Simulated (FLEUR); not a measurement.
# A series of single points on TaC

System: TaC (2 atoms in the cell).
Method: Kohn-Sham DFT of a periodic cell, PBE, all-electron, no spin polarisation (FLEUR MaX-R8.1 (later development tree)).

The 7 runs differ only in the geometry, by an even scaling of the cell at fixed fractional positions. The structure derives from an entry of the Crystallography Open Database.

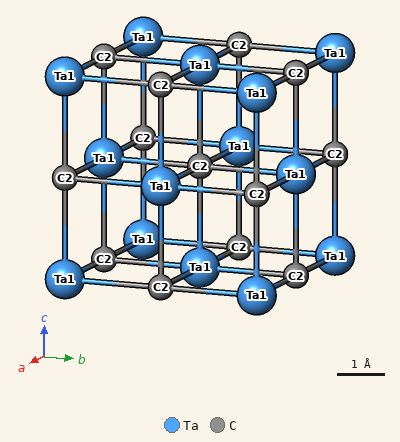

Figure 1. The structure of run 4 (ball-and-stick view of the cell 4 times as large as that of the calculation, set on its symmetry axes, seen slightly off an axis; atoms are numbered from 1 in the order of the input).

## Input of run 4
```
<?xml version="1.0" encoding="UTF-8" standalone="no"?>
<fleurInput fleurInputVersion="0.39">
   <comment>
      TaC                                                                                                 
   </comment>
   <calculationSetup>
      <cutoffs Kmax="5.0" Gmax="15.5" GmaxXC="15.5" numbands="0"/>
      <scfLoop itmax="60" minDistance="0.00001" maxIterBroyd="15" imix="Anderson" alpha="0.05" precondParam="0.0" spinf="2.0" sdNocoIR="T"/>
      <coreElectrons ctail="T" frcor="F" kcrel="0" coretail_lmax="0"/>
      <xcFunctional name="pbe" relativisticCorrections="F"/>
      <magnetism jspins="1"/>
      <soc l_soc="F" theta="0.0" phi="0.0" spav="F"/>
      <expertModes spex="0" secvar="F"/>
      <geometryOptimization l_f="T" forcealpha="1.0" forcemix="BFGS" epsdisp="0.0005" epsforce="0.0002"/>
      <ldaU l_linMix="F" mixParam="0.05" spinf="1.0"/>
   </calculationSetup>
   <cell>
      <bzIntegration valenceElectrons="31.0" mode="hist" fermiSmearingEnergy="0.00183747">
         <kPointListSelection listName="default-1"/>
         <!-- k-points included here -->
         <xi:include xmlns:xi="http://www.w3.org/2001/XInclude" href="kpts.xml"> </xi:include>
      </bzIntegration>
      <!-- symmetry operations included here -->
      <xi:include xmlns:xi="http://www.w3.org/2001/XInclude" href="sym.xml"> </xi:include>
      <bulkLattice scale="1.0">
         <bravaisMatrix>
            <row-1>    0.0000000000000000     4.2008611749857998     4.2008611749857998</row-1>
            <row-2>    4.2008611749857998     0.0000000000000000     4.2008611749857998</row-2>
            <row-3>    4.2008611749857998     4.2008611749857998     0.0000000000000000</row-3>
         </bravaisMatrix>
      </bulkLattice>
   </cell>
   <atomSpecies>
      <species name="Tantalum (Ta)" element="Ta" atomicNumber="73">
         <mtSphere radius="2.33" gridPoints="793" logIncrement="0.017"/>
         <atomicCutoffs lmax="10" lnonsphr="8"/>
         <electronConfig flipSpins="F">
            <coreConfig>(1s1/2) (2s1/2) (2p1/2) (2p3/2) (3s1/2) (3p1/2) (3p3/2) (4s1/2) (3d3/2) (3d5/2) (4p1/2) (4p3/2) (4d3/2) (4d5/2)</coreConfig>
            <valenceConfig>(5s1/2) (5p1/2) (5p3/2) (6s1/2) (4f5/2) (4f7/2) (5d3/2) (5d5/2)</valenceConfig>
            <stateOccupation state="(5d3/2)" spinUp="0.600000" spinDown="0.600000"/>
            <stateOccupation state="(5d5/2)" spinUp="0.900000" spinDown="0.900000"/>
         </electronConfig>
         <energyParameters s="6" p="6" d="5" f="4"/>
         <lo type="SCLO" l="0" n="5" eDeriv="0"/>
         <lo type="SCLO" l="1" n="5" eDeriv="0"/>
         <lo type="SCLO" l="2" n="5" eDeriv="2"/>
         <lo type="SCLO" l="3" n="4" eDeriv="2"/>
      </species>
      <species name="Carbon (C)" element="C" atomicNumber="6">
         <mtSphere radius="1.44" gridPoints="493" logIncrement="0.021"/>
         <atomicCutoffs lmax="8" lnonsphr="6"/>
         <electronConfig flipSpins="F">
            <coreConfig>(1s1/2)</coreConfig>
            <valenceConfig>(2s1/2) (2p1/2) (2p3/2)</valenceConfig>
            <stateOccupation state="(2p1/2)" spinUp="0.333333" spinDown="0.333333"/>
            <stateOccupation state="(2p3/2)" spinUp="0.666667" spinDown="0.666667"/>
         </electronConfig>
         <energyParameters s="2" p="2" d="3" f="4"/>
         <lo type="SCLO" l="0" n="2" eDeriv="2"/>
         <lo type="SCLO" l="1" n="2" eDeriv="2"/>
         <lo type="SCLO" l="2" n="3" eDeriv="2"/>
      </species>
   </atomSpecies>
   <atomGroups>
      <atomGroup species="Tantalum (Ta)">
         <relPos label="                   1">.0000000000 .0000000000 .0000000000</relPos>
         <force calculate="T" relaxXYZ="TTT"/>
      </atomGroup>
      <atomGroup species="Carbon (C)">
         <relPos label="                   2">1.000/2.000 1.000/2.000 1.000/2.000</relPos>
         <force calculate="T" relaxXYZ="TTT"/>
      </atomGroup>
   </atomGroups>
   <output dos="F" band="F" slice="F">
      <checks vchk="F" cdinf="F"/>
      <bandDOS minEnergy="-.5*Htr" maxEnergy="0.5*Htr" sigma="0.015" storeEVData="T"/>
      <vacuumDOS vacdos="F" integ="F" star="F" nstars="0" locx1="0.0" locy1="0.0" locx2="0.0" locy2="0.0" nstm="0" tworkf="0.0"/>
      <unfoldingBand unfoldBand="F" supercellX="1" supercellY="1" supercellZ="1"/>
      <plotting iplot="0" polar="F">
         <plot TwoD="T" vec1="  1.0  0.0  0.0" vec2="  0.0  1.0  0.0" vec3="  0.0  0.0  1.0" zero="  0.0  0.0  0.0" file="plot"/>
      </plotting>
      <chargeDensitySlicing numkpt="0" minEigenval="0.0" maxEigenval="0.0" nnne="0" pallst="F"/>
      <specialOutput eonly="F"/>
      <moessbauerParams electricFieldGradient="T" isomerShift="T" coreHyperfine="T" valenceHyperfine="T"/>
      <magneticCircularDichroism mcd="F" energyLo="-10.0" energyUp="0.0"/>
   </output>
  <!-- We include the file relax.xml here to enable relaxations (see documentation) -->
  <xi:include xmlns:xi="http://www.w3.org/2001/XInclude" href="relax.xml"> <xi:fallback/> </xi:include>
</fleurInput>
```

Command:
```bash
inpgen -f crystal.txt -profile fastHighL; fleur_MPI
```

Lattice vectors (Å) and fractional positions of run 4:
```
   0.000000    2.223000    2.223000
   2.223000    0.000000    2.223000
   2.223000    2.223000    0.000000
Ta  0.000000  0.000000  0.000000
C   0.500000  0.500000  0.500000
```

Run 3 has the same physical settings and fractional positions; its lattice vectors (Å) are:
```
   0.000000    2.208080    2.208080
   2.208080    0.000000    2.208080
   2.208080    2.208080    0.000000
```

## Results, with one run withheld

| run | volume per atom (Å³) | free energy per atom, from the lowest run given (meV) |
| --- | --- | --- |
| 1 | 10.326 | 79.59 |
| 2 | 10.546 | 43.17 |
| 3 | 10.766 | ? |
| 4 | 10.985 | 4.48 |
| 5 | 11.205 | 0.00 |
| 6 | 11.425 | 4.22 |
| 7 | 11.645 | 16.22 |

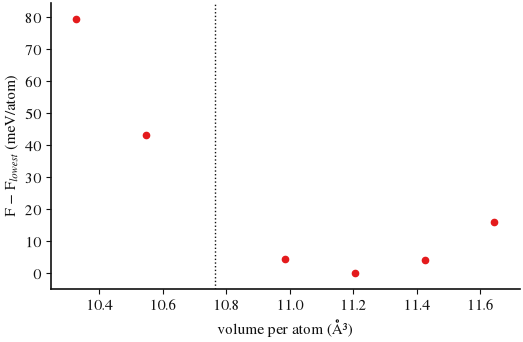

Figure 2. Free energy per atom of the runs given; the dotted line marks run 3.

Fit the runs given and predict run 3.

A cubic polynomial in V^(−2/3) (the Birch–Murnaghan form), fitted to the 6 runs given, misses them by at most 0.02 meV per atom. With x = V^(−2/3) − 0.20211 Å⁻², it reads F = 3.6762 + 3053.4 x + 6.3593e+05 x² + 2.396e+05 x³ (meV per atom). At run 3 it gives 18.49 meV per atom, and the run itself gives 18.52. The fit has its minimum at 11.205 Å³ per atom, where V d²F/dV² gives 321 GPa: the bulk modulus at this level, since symmetry fixes the shape and the positions.

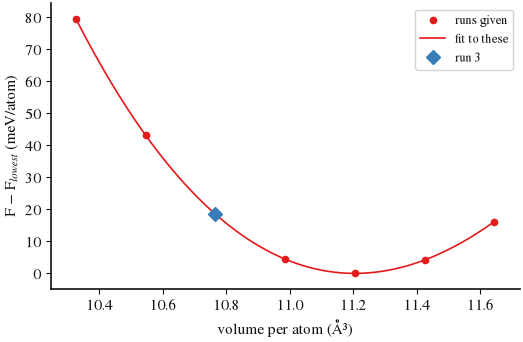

Figure 3. The fit and the withheld run.

## Output (run 3)
```
Welcome to FLEUR        (www.flapw.de)
      MaX-Release 8.1          (www.max-centre.eu)

 ========== k-point set info ==========
 Selected k-point list: default-1
 k-point list type: mesh
 10 x 10 x 10
 Number of k points: 47

 ------------Calculation Setup---------------------------
 Number of MPI-tasks      :            1
 Number of PE/node        :            1
 Number of OMP-threads    :            1
 Most efficient MPI parallelization for:
           1          47
 Additional eigenvalue parallelization possible
 Number of basis functions:          387
 Approximate size of matrices (H+S) per k-point:         0.002 GB
 --------------------------------------------------------

 Iteration:     1   Distance:      26.63398749 me/bohr^3

 Iteration:     2   Distance:      22.70220274 me/bohr^3

 Iteration:     3   Distance:       8.28685658 me/bohr^3

 Iteration:     4   Distance:       6.49435671 me/bohr^3

 Iteration:     5   Distance:       3.77065840 me/bohr^3

 Iteration:     6   Distance:       1.25261228 me/bohr^3

 Iteration:     7   Distance:       0.38795611 me/bohr^3

 Iteration:     8   Distance:       0.04984983 me/bohr^3

 Iteration:     9   Distance:       0.06431648 me/bohr^3

 Iteration:    10   Distance:       0.01193523 me/bohr^3

 Iteration:    11   Distance:       0.01110556 me/bohr^3

 Iteration:    12   Distance:       0.00147390 me/bohr^3

 Iteration:    13   Distance:       0.00015244 me/bohr^3

 Iteration:    14   Distance:       0.00005371 me/bohr^3

 Iteration:    15   Distance:       0.00000237 me/bohr^3

 ********************************************************************
 Run finished successfully
 Stop message:
   all done
 ********************************************************************
```

Notes: Spin–orbit coupling is left out, which matters for Ta.

Wall-clock times with 2 atoms in the input: PBE equation of state (6 runs), 34 to 38 s each; PBE single point, 63 s. They ran on one thread of Arm Neoverse V1. Each time covers all that its run computed. The hosts were shared with other jobs.
